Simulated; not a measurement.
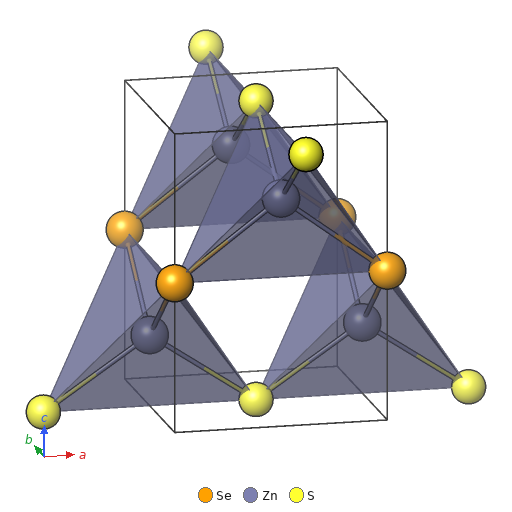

System: Zn₂SeS, space group P-4m2 (No. 115). The picture shows the cell.

Starting cell:
```yaml
crystal:
  lattice:
    - [3.90929, 0.00000, 0.00000]
    - [0.00000, 3.90929, 0.00000]
    - [0.00000, 0.00000, 5.52212]
  atoms:
    - { symbol: Se, position: [0.00000, 0.00000, 0.50000] }
    - { symbol: Zn, position: [0.00000, 0.50000, 0.23694] }
    - { symbol: Zn, position: [0.50000, 0.00000, 0.76306] }
    - { symbol: S, position: [0.50000, 0.50000, 0.00000] }
```

Calculation: Born effective charges by linear response at the zone centre, in units of the proton charge, Cartesian axes of the given cell; plane-wave DFT, no spin polarisation. Level: PBEsol.

- k mesh: 6×6×4
- occupations: fixed
- potentials: built-in PAW
- wave cutoff: 420 eV
- density cutoff: 1680 eV
- program settings: xc grid level 2, xc grid task field_response

What does the calculation give for the mean Born effective charge of each atom? The cases: Se; Zn 1; Zn 2; S.

The largest in size is that of S, −2.15 e, and the charges add up to 0.00 e. The diagonal components of each atom differ by at most 0.12 e.

| atom | mean Born effective charge (e) | Born charge xx (e) | Born charge zz (e) |
| --- | --- | --- | --- |
| Se | −1.881 | −1.840 | −1.963 |
| Zn 1 | 2.013 | 1.996 | 2.016 |
| Zn 2 | 2.013 | 2.027 | 2.016 |
| S | −2.146 | −2.184 | −2.070 |

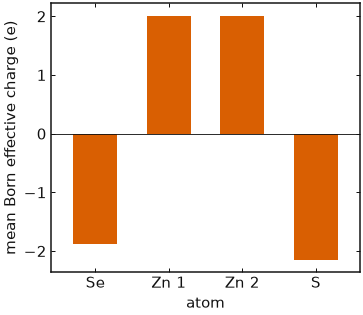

The run behind this (4 atoms in its input) took 50 s of wall time on 2 threads of AMD EPYC 7R43 (Zen 3), with a peak memory of 0.91 GiB. Command: `dft run input.yaml --threads 2 --pin off --max-ram 5632MiB --backend cpu --events-out ev --progress --plain --runs-dir out`. The host was shared, so the time is rough. The program was a development build.
